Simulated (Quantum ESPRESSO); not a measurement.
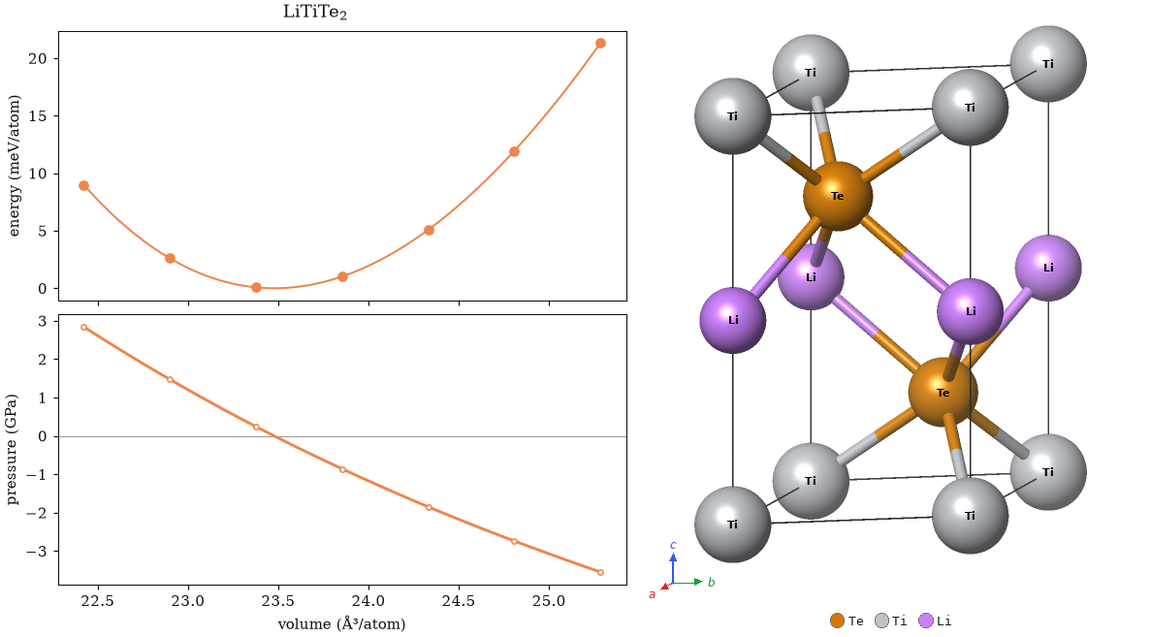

Plotted: energy and pressure against volume for LiTiTe₂, space group P-3m1 (No. 164). The conventional cell is drawn beside the plot.

Cell as given: a = 4.002 Å, b = 4.002 Å, c = 6.879 Å, α = 90.00°, β = 90.00°, γ = 120.00°; 4 atoms.

Method: plane-wave DFT, no spin polarisation; energies at scaled volumes of the given cell, shape and fractions fixed, counted from the fit's minimum, third-order Birch-Murnaghan fit (Quantum ESPRESSO 7.5). Level: PBE.

- k mesh: 8×8×4
- occupations: Fermi–Dirac
- smearing width: 0.05 eV
- potentials: SSSP 1.3 efficiency PBE
- wave cutoff: 748.3 eV
- density cutoff: 5987 eV

> How stiff is the solid, and where is its volume at rest?

A third-order Birch–Murnaghan fit gives V0 = 23.48 Å³/atom, B0 = 56 GPa and B′ = 4.3.

> How does the pressure vary with volume?

It falls from 2.84 GPa at volume 22.42 Å³/atom to −3.55 GPa at 25.28 Å³/atom, and changes sign near 23.48 Å³/atom.

Note: the atomic fractions, and in a volume scan the shape, are frozen while scaling, which makes layered, chain and framework solids too stiff.

Timing: the PBE equation of state behind this (4 atoms in its input) needed 7.7 min of wall time on one thread of Arm Neoverse V2. Command: `OMP_NUM_THREADS=1 pw.x -in pw.in > pw.out`. The host was shared, so the time is rough.
